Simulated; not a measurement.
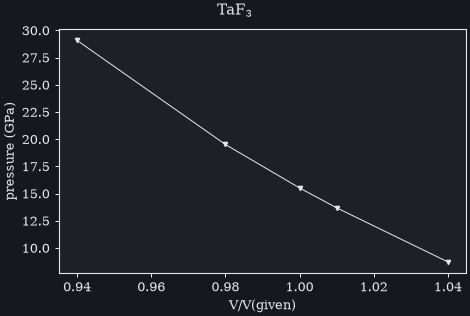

The plot gives the computed pressure against V/V(given) for TaF₃, space group Pm-3m (No. 221).

The given structure:
```
CELL_PARAMETERS angstrom
3.90120 0.00000 0.00000
0.00000 3.90120 0.00000
0.00000 0.00000 3.90120
ATOMIC_POSITIONS crystal
Ta 0.00000 0.00000 0.00000
F 0.50000 0.00000 0.00000
F 0.00000 0.50000 0.00000
F 0.00000 0.00000 0.50000
```

How it was computed, with an electronic-structure code: periodic Kohn-Sham DFT of a crystal at fixed atoms, scaled to the stated factor times the given cell; pressure positive in compression. Level: LDA.

- method: all-electron PAW
- relativity: scalar
- k mesh: 7×7×7
- occupations: Fermi–Dirac
- smearing width: 0.03 eV
- nucleus: Gaussian

V(given) is 14.84 Å³/atom.

From this curve and the settings, what does the calculation give for the largest field gradient Vzz at the same points?

The largest field gradient Vzz rises from 5.909 1e21 V/m² at V/V(given) 0.94 to 7.630 1e21 V/m² at 1.04.

| V/V(given) | largest field gradient Vzz (1e21 V/m²) |
| --- | --- |
| 0.94 | 5.909 |
| 0.98 | 6.664 |
| 1.00 | 7.003 |
| 1.01 | 7.164 |
| 1.04 | 7.630 |

Caveats: field gradient without spin-orbit coupling on heavy atoms; no gap: field gradients move with the k mesh; no spin-orbit coupling on heavy atoms; the volumes run don't bracket the minimum of the energy, so any equilibrium value is extrapolated.

Run times: 5 timed runs behind this (inputs of 4 atoms) needed 4.4 to 11 s of wall time each (median 4.8 s), on one thread of AMD EPYC 9R45 (Zen 5). Launch command: `dft run input.yaml --threads 1 --pin off --max-ram 4096MiB --backend cpu --events-out ev --progress --plain --runs-dir out`. The hosts were shared with other jobs. The program was a development build.
